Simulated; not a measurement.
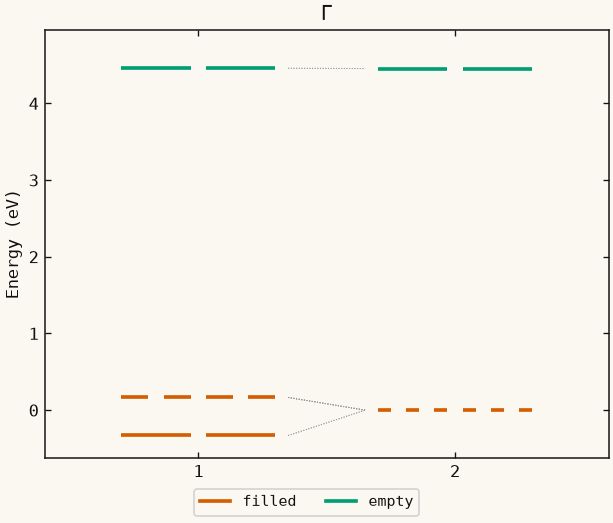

Levels at Γ, each bar one state with spin counted. Zero is the valence top without spin-orbit coupling, and the two sets are aligned on the mean of the six top valence states at Γ.

System: rocksalt KBr, space group Fm-3m (No. 225), 2 atoms in the primitive cell; cubic a = 6.585 Å. Run without spin-orbit coupling: PBE, all-electron LAPW, 6×6×6 k mesh, Fermi-Dirac smearing of 0.01 eV. Run with it: PBE, all-electron LAPW, 6×6×6 k mesh, Fermi-Dirac smearing of 0.01 eV. Neither carries moments.

**Which column includes spin-orbit coupling?**

Column 1: it splits levels that are degenerate in column 2.

**How does spin-orbit coupling split the valence top at Γ?**

The threefold valence top at Γ (six states with spin) splits into a fourfold level on top and a twofold one 0.50 eV below it, the split-off level.

**What happens to the direct gaps?**

The vertical gap goes from 4.45 to 4.29 eV at Γ. A third of the splitting is 0.17 eV, which accounts for the change at Γ: the fourfold level rises by about that much.

**And the smallest gap over all k points computed?**

It narrows from 4.45 eV (valence top at Γ, conduction bottom at Γ) to 4.29 eV.

LDA, GGA and most meta-GGA functionals understate gaps.

Run times: of two timed runs behind this (inputs of 2 atoms), the shorter took 5.8 s of wall time and the longer 34 s, on one thread (processor not recorded). The program was a development build.
